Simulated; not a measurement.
Band-structure calculation of LaIrSi3

LaIrSi3 (I4mm, 5 atoms in the cell), computed with DFT PBE, scalar-relativistic, plane waves, PAW, no spin polarisation.

The structure derives from an entry of the Crystallography Open Database. Figures and captions count atoms from 1; the log counts them from 0 in places.

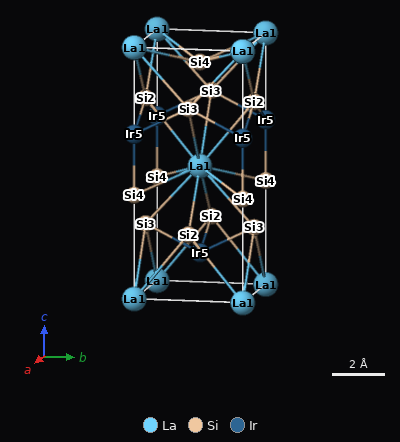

Figure 1. The input geometry (ball-and-stick view of the cell 2 times as large as that of the calculation, set on its symmetry axes, seen slightly off an axis; atoms are numbered from 1 in the order of the input). An atom can appear more than once, as a periodic image.

Key numbers

| quantity | value |
| --- | --- |
| outcome | converged |
| space group (tolerance 0.01 Å) | I4mm (107) |
| electrons treated | 40 |
| free energy | −20097.0981 eV |
| Fermi energy | 13.292 eV |
| gap on the k-point mesh | none (metallic) |
| pressure | 0.00 GPa |
| largest force (length of the vector) | 0.001 eV/Å |
| hardware | 4 threads of Intel Xeon (Granite Rapids), 32 GiB of memory available, shared host |
| wall time | 28 s (CPU time 1.8 min) |
| peak memory | 0.92 GiB |

Spin–orbit coupling is left out, which matters for Ir.

Input
```yaml
crystal:
  lattice:
    - [-2.1500750477, 2.1500750477, 4.9447445232]
    - [2.1500750477, -2.1500750477, 4.9447445232]
    - [2.1500750477, 2.1500750477, -4.9447445232]
  atoms:
    - { symbol: La, position: [-0.0013369268, -0.0013369268, 0.0] }
    - { symbol: Si, position: [0.7623426178, 0.2623426178, 0.5] }
    - { symbol: Si, position: [0.2623426178, 0.7623426178, 0.5] }
    - { symbol: Si, position: [0.4120598231, 0.4120598231, 0.0] }
    - { symbol: Ir, position: [0.6540918681, 0.6540918681, 0.0] }
basis:
  ecutwfc: 420
  ecutrho_ratio: 4
kpoints:
  mp_grid: { grid: [10, 10, 10] }
  band_path:
    path:
      - [[0.0, 0.0, 0.0], [0.0, 0.0, 0.5], [0.25, 0.25, 0.25], [0.0, 0.5, 0.0], [0.0, 0.0, 0.0], [0.5, 0.5, -0.5], [0.29726716, 0.70273284, -0.29726716]]
      - [[-0.29726716, 0.29726716, 0.29726716], [0.0, 0.0, 0.0]]
      - [[0.0, 0.0, 0.5], [-0.09453432, 0.09453432, 0.5]]
      - [[0.5, 0.5, -0.09453432], [0.5, 0.5, -0.5]]
    npoints: 14
hamiltonian:
  xc: pbe
scf:
  occupations: { method: gaussian, width: 0.05 }
  n_extra_bands: 18
output:
  forces: true
  stress: true
  eigenvalues: true
  populations: true
  hubbard: { sites: [{ species: La, l: f }] }
  dos: { projected: true, de: 0.02, nscf_kmesh: { grid: [15, 15, 15] } }
  bader: true
  write_density: true
  write_potential: true
  elf: true
  volumetric_format: npy
```

Launch command:
```bash
dft run input.yaml --threads 4 --pin off --max-ram 7168MiB --backend cpu --events-out ev --progress --plain --runs-dir out
```

Output
```
La: projections on atomic orbitals take those of the free atom [Kr 4d10] 4f0 5s2 5p6 5d1 6s2, of charge +0.00 (hamiltonian.pseudopotentials.projection_atoms); the dataset's partial waves leave at most 1.9e-5 of an orbital's norm unspanned inside its sphere
scf.n_extra_bands = 18 over 20 filled bands (N_el = 40.0): the run solves 38 bands
Engine: dft, x86_64-unknown-linux-gnu
Pseudopotentials: kind: paw
Pseudopotential: La, paw, valence charge 11, recommended cutoff 420 eV (normal), La.paw
Pseudopotential: Si, paw, valence charge 4, recommended cutoff 420 eV (normal), Si.paw
Pseudopotential: Ir, paw, valence charge 17, recommended cutoff 420 eV (normal), Ir.paw
Functional definition: PBE
  parameter kappa = 0.804
  parameter beta = 0.06672455060314922
  exchange = pbe_x(kappa = kappa, mu = beta*pi^2/3)
  correlation = pbe_c(beta = beta)
Crystal: 5 atoms, lattice volume = 91.435 Å³
Basis set: ecut = 420 eV, 1761 PW (Γ), exchange–correlation on 80×80×80 points (8 copies of the dense FFT grid, shifted against one another)
Bands: 38, of which v1, the nominal top of the filled ones, is band 20 counted from 1 (19 counted from 0)
Symmetry: 8 space group operations
Space group: I4mm (ITA 107), of the structure as read, at distance tolerance 4.5e-5 Å
k-points: 102 of 1000 (time reversal used)
Non-local potential: La, projectors of the file, l = 0: 3, l = 1: 2, l = 2: 2, l = 3: 3
Non-local potential: Si, projectors of the file, l = 0: 2, l = 1: 2, l = 2: 2
Non-local potential: Ir, projectors of the file, l = 0: 3, l = 1: 2, l = 2: 2, l = 3: 1
PAW form: soft (Blöchl's): semilocal exchange-correlation on the pseudo side does not see the compensation charge
PAW one-centre angular grid: La, 590 points (default); XC on 64 Gauss nodes
PAW one-centre angular grid: Si, 110 points (default); XC on 64 Gauss nodes
PAW one-centre angular grid: Ir, 590 points (default); XC on 64 Gauss nodes
Initial density: superposition of atomic densities (neutral atoms: chi_scale 0, normalization atom), corrected by the library's trained network
Initial wavefunctions: pseudopotential atomic-orbital guess
Functional: x = pbe(κ = 0.804, μ = 0.2195149727645171), c = pbe(β = 0.06672455060314922)
SCF iter   1: F=—  HF=-20097.097242 eV  |F-HF|=—  |Δ(HF+E_count)|=         —  Δρ=3.56e-3  dr2=1.04e-2  ethr=1.77e-3  ⟨swp⟩=5.2  Hψ=16581  notcnv=0  defer=220
preconditioner: auto → Kerker (q_TF=auto, 2.377 Å⁻¹)  [metal: Δε(μ)=0.004 eV  Ē_g=10.344 eV  σ=0.050 eV  W_gap=0.04  n_scr=14 (ndim 8)  ℏωp=21.3 eV  f_vac=0.000  D(μ)=2.08/eV (n_scr^D=10)]
SCF iter   2: F=—  HF=-20097.098075 eV  |F-HF|=—  |Δ(HF+E_count)|=   8.33e-4  Δρ=2.06e-3  dr2=3.96e-3  ethr=2.61e-5  ⟨swp⟩=1.9  Hψ=4871  notcnv=0  defer=473
SCF iter   3: F=—  HF=-20097.098061 eV  |F-HF|=—  |Δ(HF+E_count)|=   1.40e-5  Δρ=2.41e-4  dr2=9.14e-5  ethr=9.90e-6  ⟨swp⟩=2.0  Hψ=3904  notcnv=0  defer=473
SCF iter   4: F=—  HF=-20097.098053 eV  |F-HF|=—  |Δ(HF+E_count)|=   8.13e-6  Δρ=8.36e-5  dr2=6.86e-6  ethr=2.29e-7  ⟨swp⟩=2.0  Hψ=4312  notcnv=0  defer=473
SCF iter   5: F=—  HF=-20097.098054 eV  |F-HF|=—  |Δ(HF+E_count)|=   8.12e-7  Δρ=1.74e-5  dr2=3.72e-7  ethr=1.72e-8  ⟨swp⟩=2.1  Hψ=4295  notcnv=0  defer=473
SCF iter   6: F=-20097.098054 eV  HF=-20097.098054 eV  |F-HF|=7.28e-9  |Δ(HF+E_count)|=   2.55e-9  Δρ=3.85e-6  dr2=2.01e-8  ethr=2.50e-10  ⟨swp⟩=12.4  Hψ=25944  notcnv=0
SCF 1 converged in 6 iterations: F = -20097.098054 eV  dr2 = 2.01e-8
  greatest PAW one-centre occupation: 1.000 electrons in one spin orbital (limit 2), on the Ir atom at site 4 (counted from 0), in its partial waves of l = 0
NSCF: frozen V_eff on 130 k-points
NSCF: frozen V_eff on 288 k-points
SCF converged after 6 iterations
Free energy (F): -20097.098054 eV
Harris-Foulkes:  -20097.098054 eV  (|F-HF|=7.28e-9)
Internal energy: -20097.095488 eV  (E = F + TS)
E sigma→0 (E₀):  -20097.096771 eV
Entropy (-TS):   -0.002567 eV (-0.513 meV/atom)
Fermi energy:    13.292099 eV
--- Per-component energies (eV) ---
  E_band       = -215.930194
  E_kinetic    = 940.852967
  E_local      = -2516.499055  (includes V_loc(G=0)·N_el)
  E_nonlocal   = 244.241354
  E_hartree    = 1005.840877
  E_xc         = -576.663559
  E_vxc        = -593.050739  (∫ρ·V_xc dr)
  E_paw        = -16178.099195  (= ΣΔE_a)
  E_vpaw       = -303.156363  (= ΣTr[D̂ρ^β])
  E_aug_tail   = 0.000097  (compensation charges beyond the density's cutoff)
  E_ewald      = -3016.768974
  E_smearing   = -0.002567  (= −TS)
  E_closure    = 0.000000  (closes the sum)
  Σ components = -20097.098054   (vs F -20097.098054, Δ=0.00e0)
--- Forces (eV/Å), atoms counted from 1 ---
  atom   1  La     0.00000000     0.00000000    -0.00013888
  atom   2  Si     0.00000000     0.00000000     0.00020253
  atom   3  Si    -0.00000000     0.00000000     0.00020253
  atom   4  Si    -0.00000000     0.00000000     0.00068940
  atom   5  Ir    -0.00000000     0.00000000    -0.00105015
  max |Σ_I F_I| component: 9.46e-5 eV/Å
--- Stress (GPa, compression-positive) ---
        0.001792       0.000000      -0.000000
        0.000000       0.001792      -0.000000
       -0.000000      -0.000000       0.001651
  P = ⅓ Tr σ = 0.0017 GPa (0.017 kbar)
--- Band table (eV; the first three rows and the last of 102) ---
  k-point 0: bands = ["-78.8681", "-35.8033", "-35.8033", "-35.7806", "-19.0834", "-3.0524", "-2.8044", "-2.8044", "1.5354", "6.5740", "6.6050", "8.1327", "8.1327", "9.1564", "9.9808", "10.2140", "10.5792", "11.6619", "11.6619", "13.3577", "13.3577", "14.4519", "15.1441", "15.3969", "15.4928", "15.4928", "15.7604", "15.8943", "16.1836", "16.1836", "16.4118", "17.5102", "17.5102", "18.2853", "19.0465", "19.1256", "19.1256", "19.8104"]
  k-point 1: bands = ["-78.8681", "-35.8035", "-35.8035", "-35.7805", "-19.0803", "-3.0448", "-2.8518", "-2.8314", "1.7347", "6.2896", "6.5578", "7.8753", "8.2694", "9.4547", "10.1027", "10.3482", "10.4788", "11.7644", "11.8742", "12.4411", "13.1570", "14.6103", "15.2676", "15.4652", "15.4666", "15.4978", "15.7795", "15.9091", "15.9713", "16.3558", "17.0102", "17.1488", "17.4301", "18.0394", "18.9915", "19.2256", "19.6504", "19.8863"]
  k-point 2: bands = ["-78.8681", "-35.8040", "-35.8040", "-35.7804", "-19.0722", "-3.0323", "-2.9461", "-2.9011", "2.2661", "5.7105", "6.4099", "7.7308", "8.5861", "9.4357", "9.7759", "10.3904", "10.8711", "11.3207", "11.9106", "12.3103", "13.2162", "14.8742", "15.3864", "15.4478", "15.4717", "15.5339", "15.7972", "15.9140", "15.9612", "16.5771", "16.8392", "17.2108", "17.2894", "17.8846", "18.9106", "19.0480", "20.0318", "20.5515"]
  k-point 101: bands = ["-78.8681", "-35.8033", "-35.8033", "-35.7806", "-19.0810", "-3.2356", "-2.8099", "-2.8099", "2.5516", "5.0200", "6.3259", "8.5408", "8.5408", "8.6287", "10.2923", "10.8066", "10.8066", "11.0551", "12.9104", "13.9932", "13.9932", "14.7213", "14.7517", "15.2288", "15.5823", "15.5823", "15.6136", "15.8151", "15.8590", "15.8590", "16.1614", "16.7933", "16.7933", "17.0526", "17.9935", "18.0406", "19.0326", "19.0326"]
--- Löwdin populations: 5 sites ---
  site symbol       q [e]
     0     La     10.9173
     1     Si      3.9921
     2     Si      3.9921
     3     Si      4.0881
     4     Ir     16.6653
  spilling = 0.008626 (of n_electrons = 40.000000)
--- Bader charges: 5 sites ---
  site symbol  charge [e]  shift [e]
     0     La      1.4863     0.0000
     1     Si      0.3476     0.0037
     2     Si      0.3476     0.0037
     3     Si     -0.2467     0.0034
     4     Ir     -1.9349     0.0107
  estimated error of the sums over rays = 1.1e-3 e
--- Occupation matrices: 1 shell (Löwdin-built; ε = 2.00e-2, provisional) ---
  La0 f_4F: site group C4v (4mm)
  La0 f_4F -      Tr n = 0.1331  λ = 0.010 0.010 0.021 0.021 0.022 0.023 0.026  [7× z3 0.14 E(0.57)]
  Tr n, λ and their labels are of the run-group-symmetrised matrices; stabiliser: 16 of 16 elements of G0×{1,Θ} (closed), max defect 7.7e-17 at τ = 4.2e-3
```

File bader_charges.tsv
```
# site	symbol	x_ang	y_ang	z_ang	partial_charge_e	electrons	volume_ang3	relative_density_drop	shared_charge_e	partial_wave_shift_e
# quadrature_error_electrons = 1.1e-3
0	La	0.0000	0.0000	-0.0132	1.48626	55.51374	20.51	-	1.48626	0.00000
1	Si	0.0000	2.1501	2.5944	0.34764	13.65236	14.67	-	0.34764	0.00368
2	Si	2.1501	0.0000	2.5944	0.34763	13.65237	14.67	-	0.34763	0.00368
3	Si	0.0000	0.0000	4.0751	-0.24665	14.24665	17.16	-	-0.24665	0.00338
4	Ir	0.0000	0.0000	6.4686	-1.93488	78.93488	24.42	-	-1.93488	0.01074
```

File populations.tsv
```
# site	symbol	l	j	q
# orbitals = lowdin
# n_electrons = 40.000000
# spilling = 0.008626
# projection_atom_La: [Kr 4d10] 4f0 5s2 5p6 5d1 6s2
0	La	0_5S	-	1.935737
0	La	0_6S	-	0.429136
0	La	1_5P	-	5.954361
0	La	2_5D	-	2.331829
0	La	3_4F	-	0.266240
1	Si	0_3S	-	1.316480
1	Si	1_3P	-	2.675653
2	Si	0_3S	-	1.316480
2	Si	1_3P	-	2.675653
3	Si	0_3S	-	1.275716
3	Si	1_3P	-	2.812405
4	Ir	0_5S	-	1.966204
4	Ir	0_6S	-	0.638671
4	Ir	1_5P	-	5.984497
4	Ir	2_5D	-	8.075882
```

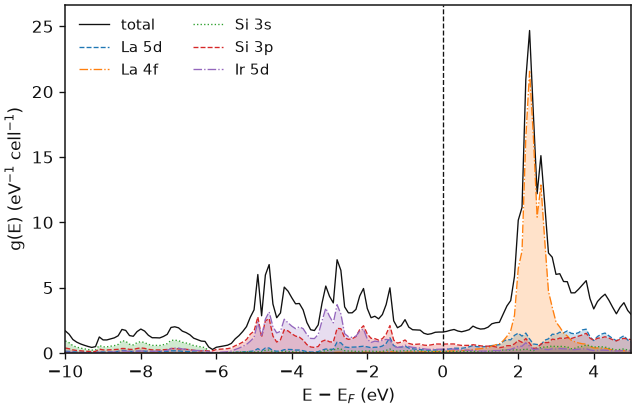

Figure 2. Density of states (projected on Löwdin-orthogonalised atomic shells), with energies from the Fermi level. There are states at the Fermi level: a metal at this level of theory.

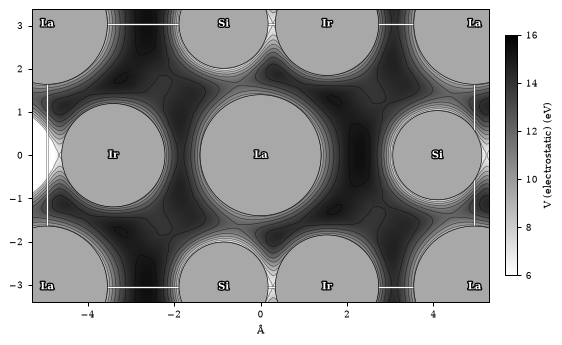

Figure 3. Electrostatic potential (local pseudopotential plus Hartree) felt by an electron on the (110) plane of the conventional cell. Grey discs, where drawn, cover atomic cores. Outside the cores the potential energy rises away from the atoms and is highest about 1.8 Å from the nearest atoms; outside the discs it spans about 9 eV, and its zero is arbitrary. The fields are those of the smooth PAW valence density.

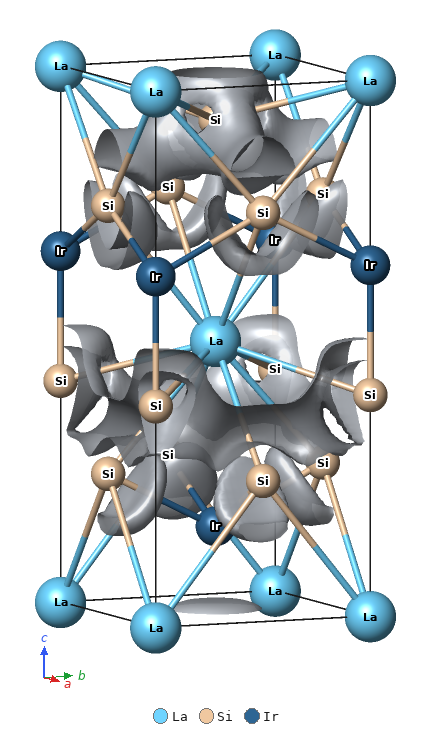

Figure 4. Isosurface of the ELF at 0.65 (grey), seen slightly off an axis. Only the valence region is drawn (cores and ρ < 0.01 e/Å³ removed). Sticks mark near contacts. The outline is the cell set on symmetry axes. Values along the shortest contacts: Si–Ir (2.39 Å): the ELF is about 0.45 at the midpoint. La–Si (3.16 Å): the ELF peaks at about 0.65 in the valence shell of Si, 0.9 Å from its nucleus, and drops to about 0.15 between the two atoms; no shared pair; the contact is polar.

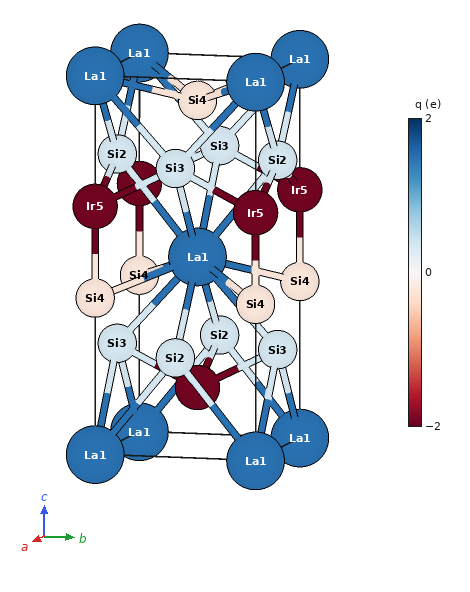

Figure 5. Bader charges, as the colour of each atom (ball-and-stick view of the cell 2 times as large as that of the calculation, set on its symmetry axes, seen slightly off an axis; atoms are numbered from 1 in the order of the input). By element: La +1.49, Si −0.25 to +0.35 and Ir −1.93 e.
